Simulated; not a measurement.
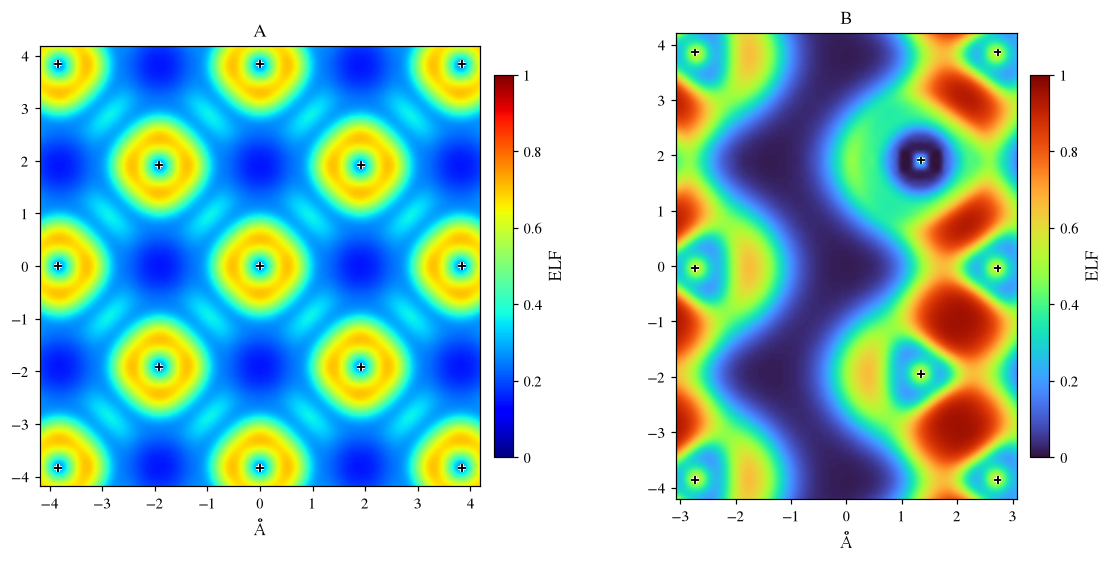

The electron localisation function of 2 systems, each on a plane through atoms (crosses mark nuclei in the plane).

Method: DFT PBEsol, scalar-relativistic, plane waves, PAW.

System 1: Si₇Ge, the (011̄) plane of the conventional cell. Space group P-43m; a cell that goes back to a database of computed crystals (as listed there, or changed since), not necessarily the ambient phase.

```yaml
crystal:
  lattice:
    - [5.45918, 0.00000, 0.00000]
    - [0.00000, 5.45918, 0.00000]
    - [0.00000, 0.00000, 5.45918]
  atoms:
    - { symbol: Si, position: [0.25260, 0.25260, 0.25260] }
    - { symbol: Si, position: [0.00000, 0.50000, 0.50000] }
    - { symbol: Si, position: [0.50000, 0.50000, 0.00000] }
    - { symbol: Si, position: [0.50000, 0.00000, 0.50000] }
    - { symbol: Si, position: [0.74740, 0.25260, 0.74740] }
    - { symbol: Si, position: [0.74740, 0.74740, 0.25260] }
    - { symbol: Si, position: [0.25260, 0.74740, 0.74740] }
    - { symbol: Ge, position: [0.00000, 0.00000, 0.00000] }
```

System 2: Ir, the (100) plane of the conventional cell. Space group Fm-3m; computed pressure about −3 GPa in this cell; computed without spin polarisation.

> Which map belongs to which system?

Panel A is system 2, Ir: the plane holds Ir. Ir–Ir (2.71 Å): the ELF is about 0.35 at the midpoint (no shared electron pair shows on this line). Panel B is system 1, Si₇Ge: the plane holds Si and Ge. Si–Si (2.36 Å): the ELF peaks at about 0.95 between the atoms; a shared electron pair.

Wall time of the runs: PBEsol single point, 3.3 s on one thread of Arm Neoverse V2; PBEsol cell relaxation (8 atoms), 19 s on 4 threads of Arm Neoverse V1. Launch command of the longer: `dft run input.yaml --threads 4 --pin off --max-ram 9216MiB --backend cpu --events-out ev --progress --plain --runs-dir out`. This isn't a like-for-like benchmark. The hosts were shared with other jobs. The program was a development build.
